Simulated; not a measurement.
**Cost and result for the bulk modulus of Ge**

**What was measured.** The bulk modulus of Ge (Germanium) (Fd-3m) is reported as 75.8 GPa (arxiv:1908.00180). The runs below try to reproduce it.

Symmetry: Fd-3m, No. 227, cubic system. The conventional cell has a = 5.658 Å, b = 5.658 Å, c = 5.658 Å, α = 90.00°, β = 90.00°, γ = 90.00°. Around Ge (site symmetry -43m) lie 4 Ge at 2.45 Å.

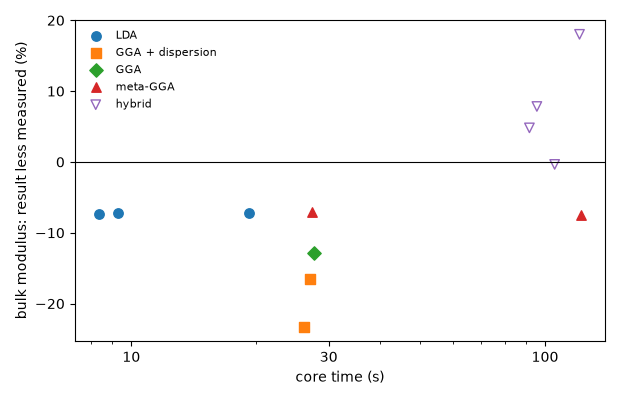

Miss against cost for the timed runs; open symbols mark coarse meshes.

```tsv
rung	level	program and potentials	cutoff (eV)	k mesh	smearing	spin	core time	chip	bulk modulus (GPa)	miss	notes
LDA	LDA	unnamed code, built-in PAW	420	8 × 8 × 8	fermi-dirac 0.05	off	8.3 s	AMD EPYC 7B13 Zen 3	70.2	-7.4 %	potentials made for PBE, which the program adapts in part
LDA	SVWN5	unnamed code, built-in PAW	420	8 × 8 × 8	fermi-dirac 0.05	off	9.3 s	Intel Xeon Skylake/Cascade Lake	70.3	-7.3 %	potentials made for PBE, which the program adapts in part
LDA	LDA	unnamed code, PseudoDojo LDA	1061	8 × 8 × 8	fermi-dirac 0.05	off	19 s	Intel Xeon Skylake/Cascade Lake	70.3	-7.3 %	-
GGA + dispersion	BLYP+D4	unnamed code, built-in PAW	420	8 × 8 × 8	fermi-dirac 0.05	off	26 s	Intel Xeon Skylake/Cascade Lake	58.1	-23.4 %	potentials made for PBE, which the program adapts in part
GGA + dispersion	revPBE+D3(BJ)	unnamed code, built-in PAW	420	8 × 8 × 8	fermi-dirac 0.05	off	27 s	Intel Xeon Skylake/Cascade Lake	63.3	-16.5 %	potentials made for PBE, which the program adapts in part
meta-GGA	r2SCAN	unnamed code, built-in PAW	500	8 × 8 × 8	fermi-dirac 0.05	off	27 s	Arm Neoverse V1	70.4	-7.1 %	potentials made for PBE, which the program adapts in part
GGA	PBEsol	unnamed code, PseudoDojo PBEsol	1061	8 × 8 × 8	fermi-dirac 0.05	off	28 s	Arm Neoverse V1	66.1	-12.8 %	-
hybrid	HSEsol	unnamed code, built-in PAW	420	4 × 4 × 4	fermi-dirac 0.05	off	92 s	AMD EPYC 7B13 Zen 3	79.4	+4.7 %	coarse mesh; potentials made for PBE, which the program adapts in part
hybrid	r2SCAN0	unnamed code, built-in PAW	500	4 × 4 × 4	fermi-dirac 0.05	off	96 s	INTEL XEON PLATINUM 8581C Emerald Rapids	81.7	+7.8 %	coarse mesh; potentials made for PBE, which the program adapts in part
hybrid	PBE0	unnamed code, built-in PAW	420	4 × 4 × 4	fermi-dirac 0.05	off	1.8 min	AMD EPYC 7B13 Zen 3	75.5	-0.4 %	coarse mesh; potentials made for PBE, which the program adapts in part
hybrid	r2SCAN50	unnamed code, built-in PAW	500	4 × 4 × 4	fermi-dirac 0.05	off	2 min	Arm Neoverse V2	89.5	+18.1 %	coarse mesh; potentials made for PBE, which the program adapts in part
meta-GGA	r2SCAN	unnamed code, built-in PAW	500	8 × 8 × 8	fermi-dirac 0.05	SOC, no magnetisation	2 min	Arm Neoverse V2	70.1	-7.5 %	potentials made for PBE, which the program adapts in part
```

Times are single runs on shared hosts and different chips, so they are rough; meshes, cutoffs and the tasks' sizes weigh on the time. Task: equation of state. Smearing widths are in eV. The cell comes from a database and isn't always the measured one. For a metal such meshes aren't converged. Meshes differ between rows, which moves values too. Meshes are those of the run's cell of 2 atoms unless a note names another. Misses use the values as printed. Runs on faulty files, with rough fits or with known faults for this quantity aren't shown.

By rung: LDA 70.2 to 70.3; GGA + dispersion 58.1 to 63.3; GGA 66.1; meta-GGA 70.1 to 70.4; hybrid on coarse meshes 75.5 to 89.5 (GPa). Measured: 75.8 GPa (arxiv:1908.00180). Closest, coarse meshes and atomic bases left aside, is r2SCAN with the program, built-in PAW (-7.1 %). The runs are for a static lattice, while measurements hold temperature and zero-point motion.
